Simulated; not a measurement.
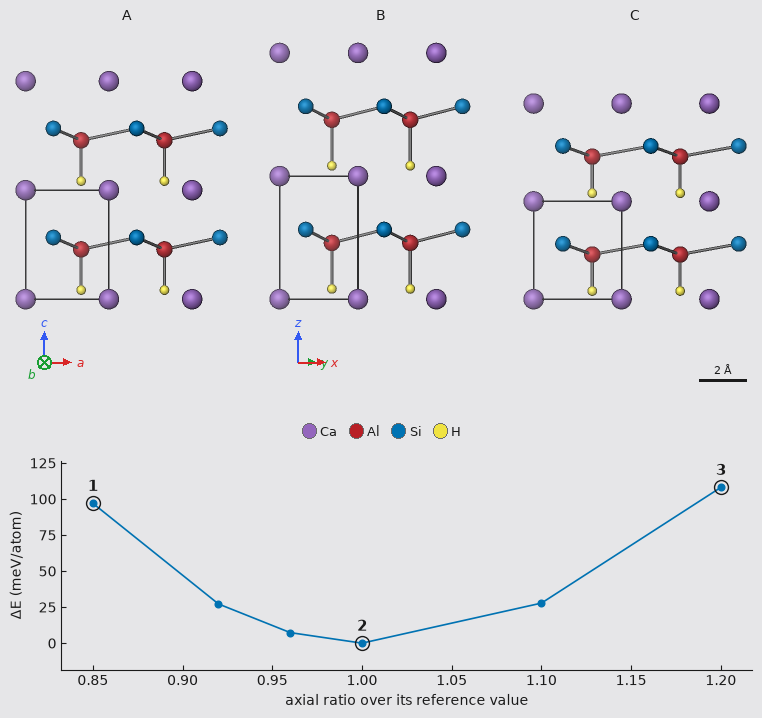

A scan of a crystal of CaAlSiH (P3m1): the ratio of the cell's length along z to its lengths across, counted as 1 for the reference, is changed at fixed volume (a c/a path), with the atoms kept at their fractional coordinates. x, y and z are the Cartesian axes of the input. The frames are shuffled; the numbered points of the plot belong to them. The picture is a ball-and-stick view of the cell of the calculation, repeated 2 × 1 × 2 with one cell outlined, seen along the b axis.

Level of theory: DFT LDA, scalar-relativistic, plane waves, PAW. Settings: plane-wave cutoff 420 eV; k-point mesh 12 × 12 × 8; occupations gaussian; smearing width 0.03 eV; no spin polarisation. Energies (free energies at the smearing named) are counted from the cell as listed in its source, which wasn't relaxed.

Which frame belongs to which numbered point?

Answer. Point 1 is frame C (the relative ratio 0.85, 97.0 meV/atom); 2 is frame A (the relative ratio 1.00, 0.0 meV/atom); 3 is frame B (the relative ratio 1.20, 108.1 meV/atom). The lowest computed point lies at the relative ratio 1.00 (0.0 meV/atom). At the ends of the scan the energy is 97.0 meV/atom (0.85) and 108.1 meV/atom (1.20). The unrelaxed reference is under a pressure of −3.7 GPa. The distortion keeps the space group P3m1. At the relative ratio 1.20 the cell of the drawing goes a 4.143 → 3.899 Å, b 4.143 → 3.899 Å, c 4.698 → 5.305 Å.

Run times: 5 of the runs behind this (LDA single point; inputs of 4 atoms) took 12 to 13 s of wall time each (median 12 s), on one thread (processor not recorded). The program was a development build.
